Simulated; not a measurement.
# NiPt₁₅Se₃₂: geometry relaxation (part 2 of 2)

The same run, continued: NiPt₁₅Se₃₂ (defect cell, 48 atoms in the cell); DFT PBE, scalar-relativistic, plane waves, PAW; cutoff 420 eV, 2×2×2 k-mesh, Gaussian smearing of 0.01 eV, collinear spins. The structure derives from a Materials Project entry. The run did not end well. It belongs to a series of runs on one base structure; here: Ni on a Pt site (a), charge +0, atoms relaxed at the host's cell.

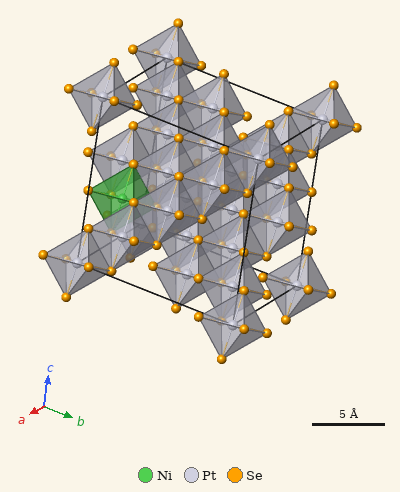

Figure 1. The geometry at step 1 of the log (polyhedral view of the cell of the calculation, seen slightly off an axis; polyhedra are completed across the faces of the cell).

### What the program printed, continued
```
SCF iter   1: F=—  HF=-368714.036771 eV  |F-HF|=—  |Δ(HF+E_count)|=         —  Δρ=3.09e-3 (↑3.09e-3 ↓3.09e-3)  dr2=2.05e-1  dr2_m=6.21e-9  M=0.000 μB ∫|m|=0.000 μB  β_m=0.65  ethr=2.53e-5  ⟨swp⟩=2.0  Hψ=11384  notcnv=0  defer=616
preconditioner: auto → Resta (q_TF=auto, 2.527 Å⁻¹)  ε∞=5.1  [insulator: Δε(μ)=0.795 eV  Ē_g=9.644 eV  σ=0.010 eV  W_gap=1.00  n_scr=338 (ndim 8)  ℏωp=19.6 eV  f_vac=0.246  D(μ)=0.00/eV (n_scr^D=0)  ε∞_Penn≈5.1]
spin=Collinear: Resta preconditioning applied to the charge; magnetization (m = ρ↑ − ρ↓) channel mixes plain (no charge-response kernel on spin).
SCF iter   2: F=—  HF=-368714.008288 eV  |F-HF|=—  |Δ(HF+E_count)|=   2.85e-2  Δρ=2.04e-3 (↑2.04e-3 ↓2.04e-3)  dr2=1.17e-1  dr2_m=2.46e-9  M=0.000 μB ∫|m|=0.000 μB  β_m=0.39  ethr=2.53e-5  ⟨swp⟩=3.0  Hψ=7134  notcnv=0  defer=616
SCF iter   3: F=—  HF=-368713.999303 eV  |F-HF|=—  |Δ(HF+E_count)|=   8.99e-3  Δρ=1.04e-3 (↑1.04e-3 ↓1.04e-3)  dr2=1.59e-2  dr2_m=2.34e-9  M=0.000 μB ∫|m|=0.000 μB  β_m=0.52  ethr=1.46e-5  ⟨swp⟩=3.0  Hψ=7720  notcnv=0  defer=616
SCF iter   4: F=—  HF=-368714.009401 eV  |F-HF|=—  |Δ(HF+E_count)|=   1.01e-2  Δρ=3.77e-4 (↑3.77e-4 ↓3.77e-4)  dr2=7.43e-3  dr2_m=4.02e-10  M=0.000 μB ∫|m|=0.000 μB  β_m=0.71  ethr=1.99e-6  ⟨swp⟩=2.0  Hψ=5208  notcnv=0  defer=616
SCF iter   5: F=—  HF=-368714.014951 eV  |F-HF|=—  |Δ(HF+E_count)|=   5.55e-3  Δρ=1.87e-4 (↑1.87e-4 ↓1.86e-4)  dr2=3.05e-3  dr2_m=7.72e-11  M=0.000 μB ∫|m|=0.000 μB  β_m=0.72  ethr=9.28e-7  ⟨swp⟩=3.0  Hψ=7114  notcnv=0  defer=616
SCF iter   6: F=—  HF=-368714.015437 eV  |F-HF|=—  |Δ(HF+E_count)|=   4.87e-4  Δρ=3.77e-5 (↑3.77e-5 ↓3.77e-5)  dr2=1.08e-4  dr2_m=1.15e-12  M=0.000 μB ∫|m|=0.000 μB  β_m=0.72  ethr=3.82e-7  ⟨swp⟩=3.0  Hψ=7108  notcnv=0  defer=616
SCF iter   7: F=—  HF=-368714.015440 eV  |F-HF|=—  |Δ(HF+E_count)|=   2.58e-6  Δρ=2.85e-5 (↑2.85e-5 ↓2.85e-5)  dr2=2.91e-5  dr2_m=3.99e-13  M=0.000 μB ∫|m|=0.000 μB  β_m=0.81  ethr=1.35e-8  ⟨swp⟩=2.0  Hψ=6440  notcnv=0  defer=616
SCF iter   8: F=—  HF=-368714.015450 eV  |F-HF|=—  |Δ(HF+E_count)|=   9.64e-6  Δρ=1.31e-5 (↑1.31e-5 ↓1.31e-5)  dr2=1.11e-5  dr2_m=1.13e-13  M=0.000 μB ∫|m|=0.000 μB  β_m=0.71  ethr=3.64e-9  ⟨swp⟩=2.0  Hψ=7056  notcnv=0  defer=616
SCF iter   9: F=-368714.015446 eV  HF=-368714.015449 eV  |F-HF|=2.77e-6  |Δ(HF+E_count)|=   3.95e-7  Δρ=8.54e-6 (↑8.54e-6 ↓8.54e-6)  dr2=3.68e-6  dr2_m=4.79e-14  M=0.000 μB ∫|m|=0.000 μB  ethr=1.39e-9  ⟨swp⟩=7.9  Hψ=15773  notcnv=0
the starting moments were not kept: the SCF closed with an absolute magnetisation of 7.5e-7 μB, where they sum to 2 μB in size (1 site). That is at most 0.1 of that sum. Measured as dr2_m measures the in/out step, that magnetisation stands 5.7e-14 eV from none, at or under the dr2_threshold of 1.9e-5 eV: it is no larger than a step whose dr2_m would equal this threshold.
SCF 2 converged in 9 iterations: F = -368714.015446 eV  dr2 = 3.68e-6
relax step   2: F+E_penalty+E_count = -368714.01544648 eV  Δ(F+E_penalty+E_count) = -2.195e-1 eV  max|allowed force component| = 1.401e-1 eV/Å  Δτ_max = 0.1163 Å  (9 SCF iters, dr2 threshold 1.86e-5 eV, accepted)
SCF iter   1: F=—  HF=-368714.023986 eV  |F-HF|=—  |Δ(HF+E_count)|=         —  Δρ=1.10e-3 (↑1.10e-3 ↓1.10e-3)  dr2=1.53e-2  dr2_m=2.73e-12  M=0.000 μB ∫|m|=0.000 μB  β_m=0.65  ethr=1.83e-5  ⟨swp⟩=3.0  Hψ=5994  notcnv=0  defer=614
preconditioner: auto → Resta (q_TF=auto, 2.527 Å⁻¹)  ε∞=5.1  [insulator: Δε(μ)=0.754 eV  Ē_g=9.631 eV  σ=0.010 eV  W_gap=1.00  n_scr=338 (ndim 8)  ℏωp=19.6 eV  f_vac=0.244  D(μ)=0.00/eV (n_scr^D=0)  ε∞_Penn≈5.1]
spin=Collinear: Resta preconditioning applied to the charge; magnetization (m = ρ↑ − ρ↓) channel mixes plain (no charge-response kernel on spin).
SCF iter   2: F=—  HF=-368714.023785 eV  |F-HF|=—  |Δ(HF+E_count)|=   2.02e-4  Δρ=4.74e-4 (↑4.74e-4 ↓4.74e-4)  dr2=3.59e-3  dr2_m=1.06e-12  M=0.000 μB ∫|m|=0.000 μB  β_m=0.57  ethr=1.91e-6  ⟨swp⟩=3.0  Hψ=7700  notcnv=0  defer=614
SCF iter   3: F=—  HF=-368714.024246 eV  |F-HF|=—  |Δ(HF+E_count)|=   4.62e-4  Δρ=2.72e-4 (↑2.72e-4 ↓2.72e-4)  dr2=1.38e-3  dr2_m=1.09e-12  M=0.000 μB ∫|m|=0.000 μB  β_m=0.53  ethr=4.49e-7  ⟨swp⟩=3.0  Hψ=7116  notcnv=0  defer=614
SCF iter   4: F=—  HF=-368714.023872 eV  |F-HF|=—  |Δ(HF+E_count)|=   3.74e-4  Δρ=6.02e-5 (↑6.02e-5 ↓6.02e-5)  dr2=1.83e-4  dr2_m=4.71e-13  M=0.000 μB ∫|m|=0.000 μB  β_m=0.65  ethr=1.72e-7  ⟨swp⟩=2.0  Hψ=7096  notcnv=0  defer=614
SCF iter   5: F=—  HF=-368714.023947 eV  |F-HF|=—  |Δ(HF+E_count)|=   7.46e-5  Δρ=3.28e-5 (↑3.28e-5 ↓3.28e-5)  dr2=6.73e-5  dr2_m=1.50e-13  M=0.000 μB ∫|m|=0.000 μB  β_m=0.68  ethr=2.29e-8  ⟨swp⟩=2.0  Hψ=6938  notcnv=0  defer=614
SCF iter   6: F=—  HF=-368714.023962 eV  |F-HF|=—  |Δ(HF+E_count)|=   1.52e-5  Δρ=1.03e-5 (↑1.03e-5 ↓1.03e-5)  dr2=8.43e-6  dr2_m=9.29e-14  M=0.000 μB ∫|m|=0.000 μB  β_m=0.70  ethr=8.42e-9  ⟨swp⟩=2.0  Hψ=7056  notcnv=0  defer=614
SCF iter   7: F=—  HF=-368714.023963 eV  |F-HF|=—  |Δ(HF+E_count)|=   6.94e-7  Δρ=3.67e-6 (↑3.67e-6 ↓3.67e-6)  dr2=8.43e-7  dr2_m=2.88e-14  M=0.000 μB ∫|m|=0.000 μB  β_m=0.71  ethr=1.05e-9  ⟨swp⟩=2.0  Hψ=7056  notcnv=0  defer=614
SCF iter   8: F=—  HF=-368714.023963 eV  |F-HF|=—  |Δ(HF+E_count)|=   1.21e-7  Δρ=2.43e-6 (↑2.43e-6 ↓2.43e-6)  dr2=2.61e-7  dr2_m=9.19e-15  M=0.000 μB ∫|m|=0.000 μB  β_m=0.82  ethr=1.05e-10  ⟨swp⟩=2.0  Hψ=7056  notcnv=0  defer=614
SCF iter   9: F=-368714.023963 eV  HF=-368714.023963 eV  |F-HF|=7.18e-7  |Δ(HF+E_count)|=   1.68e-7  Δρ=4.08e-6 (↑4.08e-6 ↓4.08e-6)  dr2=7.86e-7  dr2_m=2.74e-16  M=0.000 μB ∫|m|=0.000 μB  ethr=3.26e-11  ⟨swp⟩=7.6  Hψ=15794  notcnv=0
the starting moments were not kept: the SCF closed with an absolute magnetisation of 4.8e-8 μB, where they sum to 2 μB in size (1 site). That is at most 0.1 of that sum. Measured as dr2_m measures the in/out step, that magnetisation stands 6.9e-17 eV from none, at or under the dr2_threshold of 1.2e-6 eV: it is no larger than a step whose dr2_m would equal this threshold.
SCF 3 converged in 9 iterations: F = -368714.023963 eV  dr2 = 7.86e-7
relax step   3: F+E_penalty+E_count = -368714.02396250 eV  Δ(F+E_penalty+E_count) = -8.516e-3 eV  max|allowed force component| = 5.719e-2 eV/Å  Δτ_max = 0.0183 Å  (9 SCF iters, dr2 threshold 1.23e-6 eV, accepted)
SCF iter   1: F=—  HF=-368714.026627 eV  |F-HF|=—  |Δ(HF+E_count)|=         —  Δρ=4.63e-4 (↑4.63e-4 ↓4.63e-4)  dr2=3.06e-3  dr2_m=6.21e-13  M=0.000 μB ∫|m|=0.000 μB  β_m=0.65  ethr=3.63e-6  ⟨swp⟩=3.0  Hψ=5968  notcnv=0  defer=618
preconditioner: auto → Resta (q_TF=auto, 2.527 Å⁻¹)  ε∞=5.1  [insulator: Δε(μ)=0.759 eV  Ē_g=9.631 eV  σ=0.010 eV  W_gap=1.00  n_scr=338 (ndim 8)  ℏωp=19.6 eV  f_vac=0.245  D(μ)=0.00/eV (n_scr^D=0)  ε∞_Penn≈5.1]
spin=Collinear: Resta preconditioning applied to the charge; magnetization (m = ρ↑ − ρ↓) channel mixes plain (no charge-response kernel on spin).
SCF iter   2: F=—  HF=-368714.027664 eV  |F-HF|=—  |Δ(HF+E_count)|=   1.04e-3  Δρ=1.77e-4 (↑1.77e-4 ↓1.77e-4)  dr2=4.38e-4  dr2_m=4.28e-13  M=0.000 μB ∫|m|=0.000 μB  β_m=0.64  ethr=3.83e-7  ⟨swp⟩=2.0  Hψ=4456  notcnv=0  defer=616
SCF iter   3: F=—  HF=-368714.027660 eV  |F-HF|=—  |Δ(HF+E_count)|=   4.74e-6  Δρ=4.28e-5 (↑4.28e-5 ↓4.28e-5)  dr2=9.00e-5  dr2_m=3.73e-13  M=0.000 μB ∫|m|=0.000 μB  β_m=0.59  ethr=5.47e-8  ⟨swp⟩=2.0  Hψ=6940  notcnv=0  defer=616
SCF iter   4: F=—  HF=-368714.027650 eV  |F-HF|=—  |Δ(HF+E_count)|=   9.81e-6  Δρ=1.71e-5 (↑1.71e-5 ↓1.71e-5)  dr2=1.22e-5  dr2_m=1.62e-13  M=0.000 μB ∫|m|=0.000 μB  β_m=0.66  ethr=1.12e-8  ⟨swp⟩=2.0  Hψ=7054  notcnv=0  defer=616
SCF iter   5: F=—  HF=-368714.027652 eV  |F-HF|=—  |Δ(HF+E_count)|=   2.45e-6  Δρ=1.10e-5 (↑1.10e-5 ↓1.10e-5)  dr2=3.63e-6  dr2_m=6.80e-14  M=0.000 μB ∫|m|=0.000 μB  β_m=0.60  ethr=1.52e-9  ⟨swp⟩=2.0  Hψ=7050  notcnv=0  defer=616
SCF iter   6: F=—  HF=-368714.027651 eV  |F-HF|=—  |Δ(HF+E_count)|=   8.67e-7  Δρ=3.22e-6 (↑3.22e-6 ↓3.22e-6)  dr2=6.34e-7  dr2_m=6.74e-14  M=0.000 μB ∫|m|=0.000 μB  β_m=0.62  ethr=4.54e-10  ⟨swp⟩=2.0  Hψ=7050  notcnv=0  defer=616
SCF iter   7: F=—  HF=-368714.027652 eV  |F-HF|=—  |Δ(HF+E_count)|=   1.47e-7  Δρ=1.26e-6 (↑1.26e-6 ↓1.26e-6)  dr2=1.24e-7  dr2_m=4.58e-14  M=0.000 μB ∫|m|=0.000 μB  β_m=0.73  ethr=7.92e-11  ⟨swp⟩=2.0  Hψ=7054  notcnv=0  defer=616
SCF iter   8: F=—  HF=-368714.027652 eV  |F-HF|=—  |Δ(HF+E_count)|=   7.26e-8  Δρ=5.03e-7 (↑5.03e-7 ↓5.03e-7)  dr2=2.62e-8  dr2_m=2.67e-14  M=0.000 μB ∫|m|=0.000 μB  β_m=0.71  ethr=1.55e-11  ⟨swp⟩=2.0  Hψ=5264  notcnv=0  defer=616
```

### Trajectory as extended XYZ (Å, eV, eV/Å), 3 frames, from step=1 to step=3
```
48
Lattice="-9.3789 -3.2489 -6.5013 -1.8758 9.7468 6.5013 9.3789 3.2489 -6.5013" Properties=species:S:1:pos:R:3:forces:R:3 step=1 energy=-368713.79595
Ni   -3.7516    0.0000   -6.5013    0.0000   0.0000   0.0000
Pt    3.7516    6.4979   -6.5013    0.0007  -0.0024   0.0022
Pt   -7.5031    6.4979    0.0000    0.0606   0.1050   0.0000
Pt    0.0000    0.0000   -6.5013   -0.1233  -0.0007  -0.0015
Pt    0.0000    0.0000    0.0000   -0.0024  -0.0005  -0.0022
Pt   -1.8758    3.2489   -6.5013   -0.0606  -0.1050   0.0000
Pt   -1.8758    3.2489    0.0000    0.0092   0.0159   0.0000
Pt   -3.7516    6.4979    0.0000   -0.0610   0.1071  -0.0015
Pt    1.8758    3.2489   -6.5013    0.0024   0.0005   0.0022
Pt   -7.5031    0.0000   -6.5013    0.1233   0.0007   0.0015
Pt    0.0000    6.4979   -6.5013    0.0000   0.0000   0.0000
Pt    0.0000    6.4979    0.0000    0.0000   0.0000   0.0000
Pt    5.6273    3.2489   -6.5013    0.0000   0.0000   0.0000
Pt   -5.6273    3.2489   -6.5013    0.0610  -0.1071   0.0015
Pt    1.8758    9.7468    0.0000   -0.0092  -0.0159   0.0000
Pt   -3.7516    6.4979   -6.5013   -0.0007   0.0024  -0.0022
Se   -1.8758    1.0830   -1.3066    0.0007  -0.0035   0.0029
Se    5.6273    7.5809   -1.3066    0.0001   0.0094   0.0011
Se    3.7516   10.8298   -1.3066    0.0034   0.0012   0.0029
Se    1.8758    1.0830   -1.3066   -0.0081  -0.0048   0.0011
Se    1.8758    1.0830   -7.8079   -0.0021   0.0145  -0.0054
Se    0.0000    4.3319   -1.3066    0.0007   0.0097  -0.0033
Se    0.0000    4.3319   -7.8079    0.0045  -0.0103  -0.0038
Se    7.5031   10.8298   -1.3066   -0.0023   0.0013   0.0040
Se    3.7516    4.3319   -1.3066    0.4738  -0.2735   0.4204
Se    3.7516    4.3319   -7.8079   -0.0015   0.0009  -0.0002
Se    1.8758    7.5809   -1.3066   -0.0080  -0.0054  -0.0033
Se   -7.5031    4.3319   -1.3066    0.0112   0.0013  -0.0038
Se   -1.8758    1.0830   -7.8079   -0.4717  -0.2730   0.4177
Se   -3.7516    4.3319   -1.3066   -0.0136  -0.0055  -0.0054
Se   -5.6273    7.5809   -1.3066    0.0005   0.5450   0.4177
Se   -1.8758    7.5809   -1.3066    0.0092  -0.0053   0.0013
Se   -3.7516    2.1660   -5.1948   -0.0005  -0.5450  -0.4177
Se   -5.6273    5.4149    1.3066   -0.0001  -0.0094  -0.0011
Se   -5.6273   -1.0830   -5.1948    0.4717   0.2730  -0.4177
Se    0.0000    2.1660   -5.1948    0.0081   0.0048  -0.0011
Se   -9.3789   -1.0830   -5.1948    0.0021  -0.0145   0.0054
Se   -1.8758    5.4149   -5.1948   -0.0112  -0.0013   0.0038
Se   -1.8758    5.4149    1.3066    0.0080   0.0054   0.0033
Se   -3.7516    8.6639    1.3066   -0.4738   0.2735  -0.4204
Se    1.8758    5.4149   -5.1948    0.0023  -0.0013  -0.0040
Se   -7.5031    2.1660   -5.1948   -0.0092   0.0053  -0.0013
Se    0.0000    8.6639   -5.1948   -0.0045   0.0103   0.0038
Se    0.0000    8.6639    1.3066   -0.0007  -0.0097   0.0033
Se    5.6273    5.4149   -5.1948   -0.0034  -0.0012  -0.0029
Se   -5.6273    5.4149   -5.1948    0.0136   0.0055   0.0054
Se    3.7516    2.1660   -5.1948   -0.0007   0.0035  -0.0029
Se   -3.7516    8.6639   -5.1948    0.0015  -0.0009   0.0002
48
Lattice="-9.3789 -3.2489 -6.5013 -1.8758 9.7468 6.5013 9.3789 3.2489 -6.5013" Properties=species:S:1:pos:R:3:forces:R:3 step=2 energy=-368714.01545
Ni   -3.7516    0.0000   -6.5013    0.0000   0.0000   0.0000
Pt    3.7516    6.5063   -6.4947    0.0099  -0.0006  -0.0034
Pt   -7.4827    6.5332    0.0000   -0.0615  -0.1066   0.0000
Pt   -0.0393   -0.0018   -6.4996    0.1105  -0.0009   0.0029
Pt    0.0073    0.0042   -0.0066   -0.0054   0.0083   0.0034
Pt   -1.8962    3.2136   -6.5013    0.0615   0.1066   0.0000
Pt   -1.8679    3.2626    0.0000   -0.0082  -0.0142   0.0000
Pt   -3.7696    6.5328    0.0018    0.0560  -0.0952   0.0029
Pt    1.8685    3.2447   -6.4947    0.0054  -0.0083  -0.0034
Pt   -7.4638    0.0018   -6.5031   -0.1105   0.0009  -0.0029
Pt    0.0000    6.4979   -6.5013    0.0000   0.0000   0.0000
Pt    0.0000    6.4979    0.0000    0.0000   0.0000   0.0000
Pt    5.6273    3.2489   -6.5013    0.0000   0.0000   0.0000
Pt   -5.6093    3.2140   -6.5031   -0.0560   0.0952  -0.0029
Pt    1.8679    9.7332    0.0000    0.0082   0.0142   0.0000
Pt   -3.7516    6.4895   -6.5080   -0.0099   0.0006   0.0034
Se   -1.8745    1.0907   -1.3013    0.0063   0.0000  -0.0153
Se    5.6268    7.5699   -1.3116    0.0003  -0.0474  -0.0021
Se    3.7455   10.8248   -1.3013    0.0032  -0.0055  -0.0153
Se    1.8850    1.0889   -1.3116    0.0412   0.0234  -0.0021
Se    1.8556    1.0744   -7.7943    0.0302   0.0087  -0.0324
Se    0.0237    4.3299   -1.3003   -0.0469   0.0221  -0.0198
Se   -0.0170    4.3185   -7.7944    0.0383   0.0216  -0.0330
Se    7.5032   10.8298   -1.3069    0.0097  -0.0056  -0.0038
Se    3.8423    4.2796   -1.2559   -0.0295   0.0170  -0.1337
Se    3.7453    4.3355   -7.7971   -0.0004   0.0002  -0.0175
Se    1.8894    7.5614   -1.3003   -0.0426   0.0296  -0.0198
Se   -7.5000    4.3533   -1.2931    0.0004  -0.0440  -0.0330
Se   -1.9646    1.0297   -7.7554    0.0259   0.0150  -0.1401
Se   -3.7542    4.3537   -1.2930    0.0075  -0.0305  -0.0324
Se   -5.6256    7.6844   -1.2541    0.0000  -0.0300  -0.1401
Se   -1.8783    7.5823   -1.3066   -0.0425   0.0245  -0.0112
Se   -3.7533    2.0624   -5.2472    0.0000   0.0300   0.1401
Se   -5.6268    5.4259    1.3116   -0.0003   0.0474   0.0021
Se   -5.5385   -1.0297   -5.2472   -0.0259  -0.0150   0.1401
Se   -0.0092    2.1600   -5.1897   -0.0412  -0.0234   0.0021
Se   -9.3587   -1.0744   -5.2083   -0.0302  -0.0087   0.0324
Se   -1.8789    5.3935   -5.2082   -0.0004   0.0440   0.0330
Se   -1.8894    5.4344    1.3003    0.0426  -0.0296   0.0198
Se   -3.8423    8.7162    1.2559    0.0295  -0.0170   0.1337
Se    1.8757    5.4150   -5.1944   -0.0097   0.0056   0.0038
Se   -7.5006    2.1645   -5.1947    0.0425  -0.0245   0.0112
Se    0.0170    8.6773   -5.2082   -0.0383  -0.0216   0.0330
Se   -0.0237    8.6659    1.3003    0.0469  -0.0221   0.0198
Se    5.6334    5.4199   -5.2000   -0.0032   0.0055   0.0153
Se   -5.6247    5.3931   -5.2083   -0.0075   0.0305   0.0324
Se    3.7503    2.1583   -5.2000   -0.0063   0.0000   0.0153
Se   -3.7453    8.6603   -5.2056    0.0004  -0.0002   0.0175
48
Lattice="-9.3789 -3.2489 -6.5013 -1.8758 9.7468 6.5013 9.3789 3.2489 -6.5013" Properties=species:S:1:pos:R:3:forces:R:3 step=3 energy=-368714.02396
Ni   -3.7516    0.0000   -6.5013    0.0000   0.0000   0.0000
Pt    3.7534    6.5040   -6.4973   -0.0201  -0.0209  -0.0080
Pt   -7.4919    6.5173    0.0000    0.0330   0.0572   0.0000
Pt   -0.0226   -0.0020   -6.5012   -0.0512   0.0051  -0.0036
Pt    0.0043    0.0047   -0.0040   -0.0080  -0.0278   0.0080
Pt   -1.8870    3.2295   -6.5013   -0.0330  -0.0572   0.0000
Pt   -1.8737    3.2526    0.0000    0.0186   0.0322   0.0000
Pt   -3.7611    6.5185    0.0001   -0.0301   0.0418  -0.0036
Pt    1.8714    3.2443   -6.4973    0.0080   0.0278  -0.0080
Pt   -7.4805    0.0020   -6.5015    0.0512  -0.0051   0.0036
Pt    0.0000    6.4979   -6.5013    0.0000   0.0000   0.0000
Pt    0.0000    6.4979    0.0000    0.0000   0.0000   0.0000
Pt    5.6273    3.2489   -6.5013    0.0000   0.0000   0.0000
Pt   -5.6178    3.2284   -6.5015    0.0301  -0.0418   0.0036
Pt    1.8737    9.7432    0.0000   -0.0186  -0.0322   0.0000
Pt   -3.7534    6.4918   -6.5053    0.0201   0.0209   0.0080
Se   -1.8750    1.0852   -1.3075   -0.0006   0.0045   0.0187
Se    5.6262    7.5692   -1.3097   -0.0013   0.0199   0.0184
Se    3.7501   10.8280   -1.3075   -0.0042  -0.0017   0.0187
Se    1.8854    1.0898   -1.3097   -0.0179  -0.0088   0.0184
Se    1.8674    1.0789   -7.8060   -0.0081  -0.0089   0.0403
Se    0.0067    4.3324   -1.3043    0.0235  -0.0171   0.0206
Se   -0.0045    4.3256   -7.8050   -0.0285  -0.0040   0.0364
Se    7.5030   10.8299   -1.3053   -0.0017   0.0010  -0.0066
Se    3.8319    4.2855   -1.2592   -0.0222   0.0128  -0.0279
Se    3.7474    4.3344   -7.8030    0.0071  -0.0041   0.0158
Se    1.8788    7.5748   -1.3043    0.0266  -0.0118   0.0206
Se   -7.4999    4.3389   -1.3037   -0.0108   0.0267   0.0364
Se   -1.9554    1.0363   -7.7604    0.0187   0.0104  -0.0281
Se   -3.7522    4.3412   -1.3046    0.0036   0.0115   0.0403
Se   -5.6267    7.6731   -1.2591    0.0003  -0.0214  -0.0281
Se   -1.8803    7.5835   -1.3095    0.0133  -0.0077   0.0265
Se   -3.7522    2.0737   -5.2422   -0.0003   0.0214   0.0281
Se   -5.6262    5.4266    1.3097    0.0013  -0.0199  -0.0184
Se   -5.5478   -1.0363   -5.2422   -0.0187  -0.0104   0.0281
Se   -0.0096    2.1592   -5.1916    0.0179   0.0088  -0.0184
Se   -9.3705   -1.0789   -5.1967    0.0081   0.0089  -0.0403
Se   -1.8790    5.4079   -5.1976    0.0108  -0.0267  -0.0364
Se   -1.8788    5.4210    1.3043   -0.0266   0.0118  -0.0206
Se   -3.8319    8.7102    1.2592    0.0222  -0.0128   0.0279
Se    1.8759    5.4148   -5.1960    0.0017  -0.0010   0.0066
Se   -7.4986    2.1634   -5.1918   -0.0133   0.0077  -0.0265
Se    0.0045    8.6701   -5.1976    0.0285   0.0040  -0.0364
Se   -0.0067    8.6634    1.3043   -0.0235   0.0171  -0.0206
Se    5.6288    5.4167   -5.1938    0.0042   0.0017  -0.0187
Se   -5.6267    5.4057   -5.1967   -0.0036  -0.0115  -0.0403
Se    3.7508    2.1638   -5.1938    0.0006  -0.0045  -0.0187
Se   -3.7474    8.6614   -5.1997   -0.0071   0.0041  -0.0158
```

### What the run reported

| quantity | value |
| --- | --- |
| outcome | stopped at the time limit |
| hardware | 4 threads of Arm Neoverse V2, 24 GiB of memory available, shared host |
| wall time | 17 min (CPU time 69 min) |
| peak memory | 7.3 GiB |

The run was cut off by its time limit, so the output is incomplete. Notes on the run: starting moments were lost or changed.
